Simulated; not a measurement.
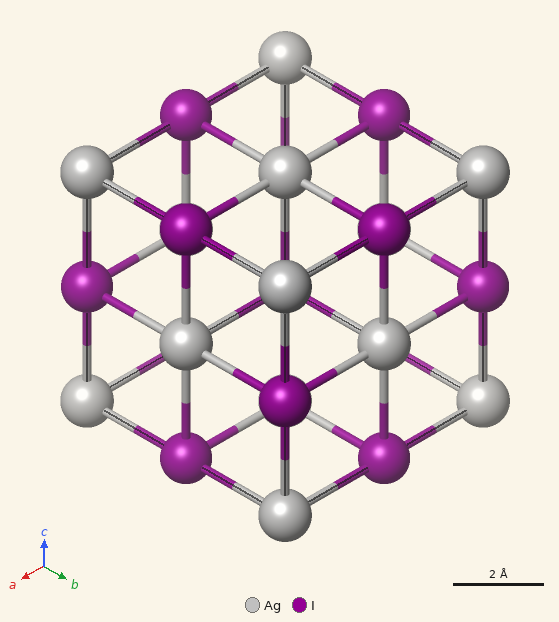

A ball-and-stick rendering, viewed along [111]. The frame is the conventional unit cell; atoms at its boundary are shown with their periodic copies.

The cell is given by a = 6.24 Å, b = 6.24 Å, c = 6.24 Å, α = 90.00°, β = 90.00°, γ = 90.00°.

Treated as bonds: Ag–I up to 3.69 Å (cut-off distances).

The composition is AgI.

> Give the crystal system and centring.

Face-centred cubic.

> Which atoms are bonded to I?

Each I has six Ag in an octahedral arrangement at about 3.1 Å.

> Describe the bonded network.

The bonds build a three-dimensional framework.

The structure was taken from a structure as deposited in the Crystallography Open Database. The cell was then strained or its atoms displaced on purpose. A calculation with the program used it as input.

Timing: the PBE single point behind this (2 atoms in its input) took 2 s of wall time on 2 threads of Arm Neoverse V2, with a peak memory of 0.36 GiB. The host was shared with other jobs. The program was a development build.
